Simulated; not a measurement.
Here is a crystal structure:

```yaml
crystal:
  lattice:
    - [2.90155, 0.00000, 0.00000]
    - [0.00000, 2.90155, 0.00000]
    - [0.00000, 0.00000, 3.93928]
  atoms:
    - { symbol: Al, position: [0.00000, 0.00000, 0.00000] }
    - { symbol: Al, position: [0.50000, 0.50000, 0.50000] }
```

Say what kind of structure these coordinates give.

Answer. The element is aluminium. The atoms follow space group I4/mmm (No. 139); the Bravais lattice is body-centred tetragonal. The cell holds two atoms.

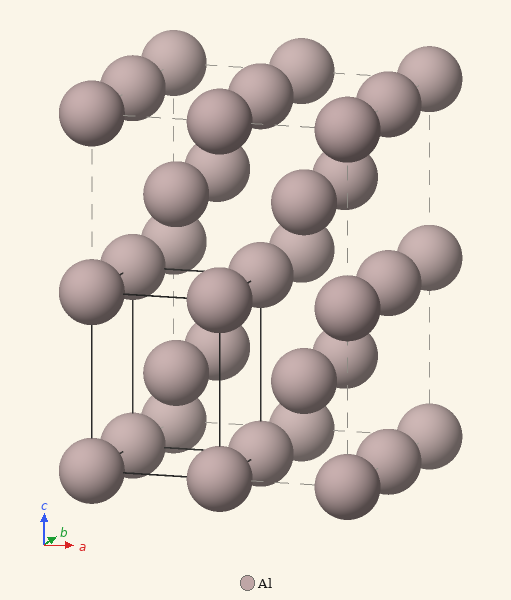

The figure gives a spheres-only picture of the atoms, viewed slightly off an axis. Solid lines give the conventional unit cell, repeated here 2×2×2 times. Colours: aluminium light grey.

Origin of the cell: a structure as deposited in the Crystallography Open Database. The cell was then strained or its atoms displaced on purpose. A calculation with the program used it as input.

Cost: a run of the PBEsol single point behind this took 8.2 s of wall time on one thread of Arm Neoverse N1, with a peak memory of 0.37 GiB. The host was shared, and the program was a development build.
